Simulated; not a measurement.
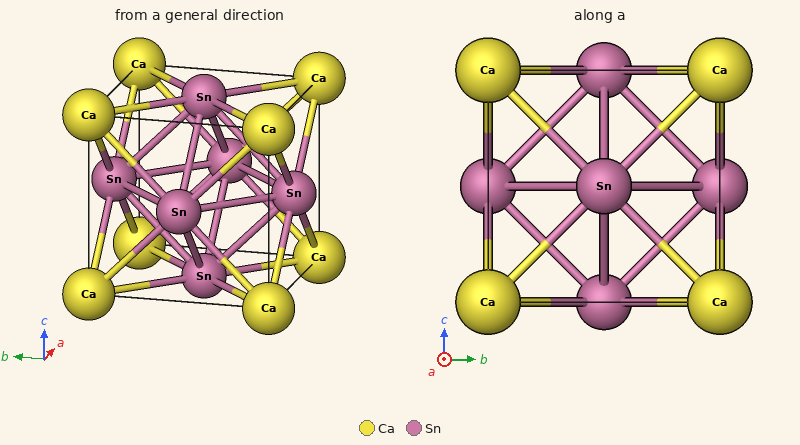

An orthographic ball-and-stick view of the structure, from a general direction and along the a axis. The lines enclose the conventional unit cell; boundary atoms appear with their images.

The box has a = 4.77 Å, b = 4.77 Å, c = 4.77 Å, α = 90.00°, β = 90.00°, γ = 90.00°.

Treated as bonds: Ca–Sn up to 3.78 Å, Sn–Sn up to 3.39 Å (cut-off distances).

**Work out the formula from the picture.**

CaSn₃. The cell holds 1 Ca, 3 Sn, counting shared atoms by their share.

**Determine the space group.**

Pm-3m (No. 221), with Ca on 1a and Sn on 3c.

**Which known structure type is this?**

Cu₃Au (L1₂) type.

Source of the structure: a structure as deposited in the Crystallography Open Database, with elements exchanged, so it need not be a known form of the compound. Relaxation method: DFT PBE, scalar-relativistic, plane waves, PAW.

Cost: the PBE cell relaxation behind this (4 atoms in its input) took 70 s of wall time on one thread (processor not recorded). The program was a development build.
